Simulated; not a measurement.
The structure in question:

```xyz
8
Lattice="5.8382 -0.0105 -0.1375 -0.0105 5.5637 0.0564 -0.1375 0.0564 5.8733" Properties=species:S:1:pos:R:3 pbc="T T T"
In    4.1984    4.1493    4.3755
In    1.3405    1.4491    4.2775
In    1.5198    4.2514    1.5344
P     2.7786    2.8115    2.9766
P    -0.0036    2.7164    0.0423
P     2.8480    5.4634    0.0262
In    4.3218    1.3693    1.3969
P     5.7436    0.0315    2.8194
```

Question: What crystal do these data define?

Answer: The structure is one of InP. Apart from translations it has no symmetry (space group P1). It is a distorted form of a face-centred cubic structure, space group F-43m (No. 216) within 0.45 Å: zinc blende (sphalerite type). In the cell are 4 In, 4 P, which makes 4 formula units. The polyhedra are InP4 tetrahedra; they share corners. Each In atom has four P in a distorted tetrahedral arrangement at 2.35 to 2.64 Å around it. Each P atom is coordinated by four In in a distorted tetrahedral arrangement at 2.35 to 2.64 Å. The bonds build a three-dimensional framework.

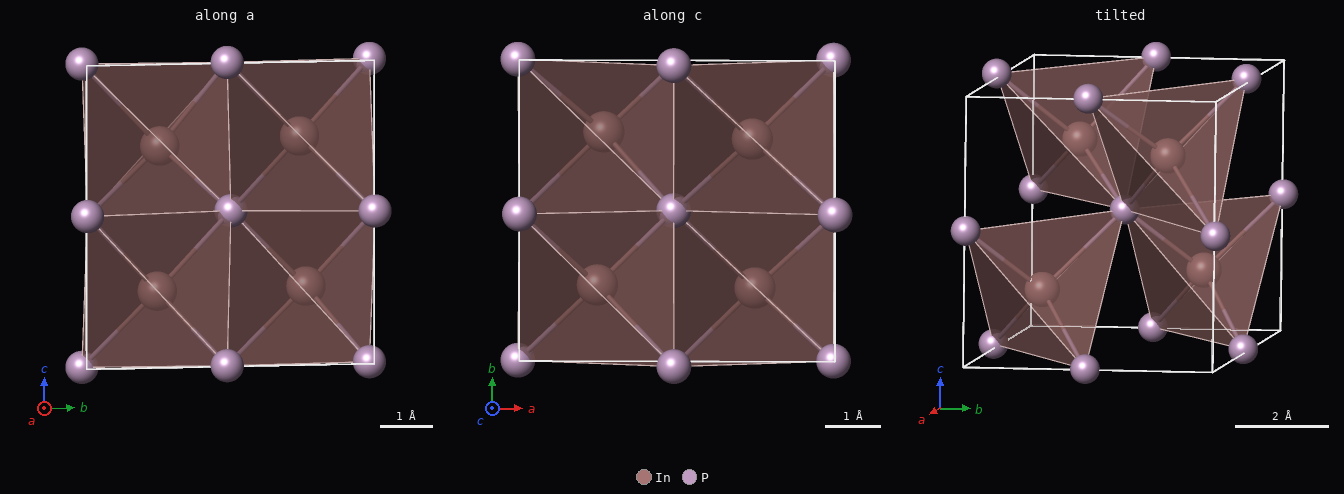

A polyhedral rendering, viewed along the a axis, along the c axis and slightly off an axis. One unit cell is framed, with atoms on its boundary repeated. Colours: indium brown, phosphorus pink.

Provenance: a structure as deposited in the Crystallography Open Database. The cell was then strained or its atoms displaced on purpose. A calculation with the program used it as input.

At this level of theory the run's own cell isn't at rest (compressed, at 7 GPa and force components up to 2.2 eV/Å), so its distances can differ from those at equilibrium, the more so the softer the solid.

The r2SCAN single point behind this (8 atoms in its input) took 36 s on 2 threads of Intel Xeon 6975P-C (Granite Rapids), with a peak memory of 1.3 GiB. Launch command: `dft run input.yaml --threads 2 --pin off --max-ram 5120MiB --backend cpu --events-out ev --progress --plain --runs-dir out`. The host was shared, and the program was a development build.
